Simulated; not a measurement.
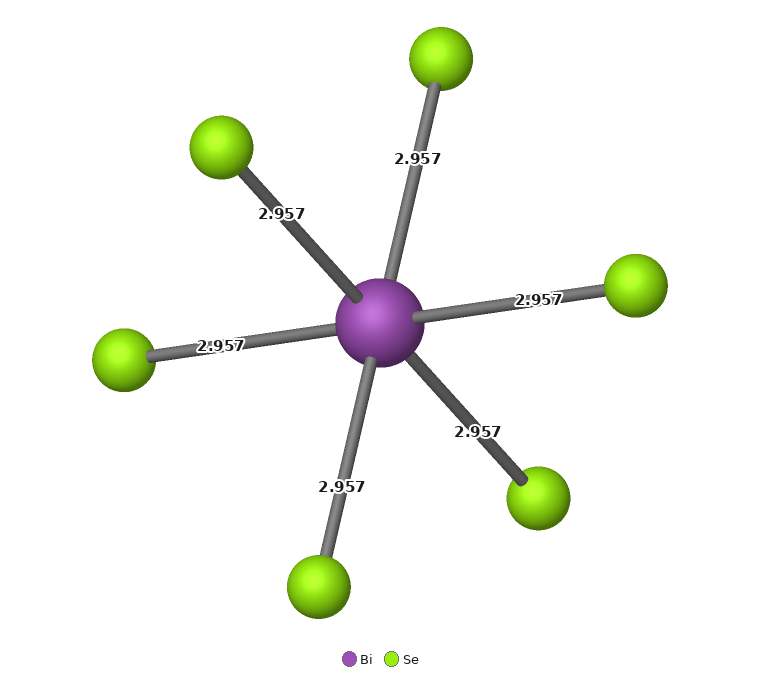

The surroundings of site Bi1 (at 0.000, 0.000, 0.000) in TlBiSe$_{2}$ (R-3m, No. 166), with bond lengths in Å.

The cell is taken from the end point of a relaxation with DFT, r2SCAN+rVV10, plane waves, PAW.

```
Tl Bi Se
1.0
     4.25106    0.00000    0.00000
    -2.12553    3.68153    0.00000
     0.00000    0.00000   22.55542
Tl Bi Se
3 3 6
Direct
  0.66667 0.33333 0.83333
  0.33333 0.66667 0.16667
  0.00000 0.00000 0.50000
  0.00000 0.00000 0.00000
  0.66667 0.33333 0.33333
  0.33333 0.66667 0.66667
  0.00000 0.00000 0.73979
  0.33333 0.66667 0.92688
  0.66667 0.33333 0.07312
  0.00000 0.00000 0.26021
  0.33333 0.66667 0.40646
  0.66667 0.33333 0.59354
```

Bond valence s = exp((R0 − d)/b), R0 fitted to published crystal structures with b = 0.37 Å; R0 in Å: Bi3+–Se 2.679.

> Calculate the bond-valence sum of Bi1 from the bonds drawn.

6 × 0.472 = 2.83 v.u., against a formal valence of 3: underbonded (bonds long for this ion) by 0.17.

Further R0 (Å): Tl+–Se 2.600.

> And over the whole structure?

| site | x, y, z | formal valence | bond-valence sum | difference |
| --- | --- | --- | --- | --- |
| Tl1 | 0.667, 0.333, 0.833 | +1 | 1.07 | 0.07 |
| Bi1 | 0.000, 0.000, 0.000 | +3 | 2.83 | -0.17 |
| Se1 | 0.000, 0.000, 0.740 | −2 | 1.95 | -0.05 |

These sums include all anions within 5 Å. The global instability index (root mean square of the differences over all atoms) is 0.10 v.u.: little strain.

Cost: the r2SCAN+rVV10 relaxation behind this (4 atoms in its input) took 73 s of wall time on 2 threads of Arm Neoverse V1, with a peak memory of 0.92 GiB. Launch command: `dft run input.yaml --threads 2 --pin off --max-ram 2211MiB --backend cpu --events-out ev --progress --plain --runs-dir out`. The host was shared, and the program was a development build.
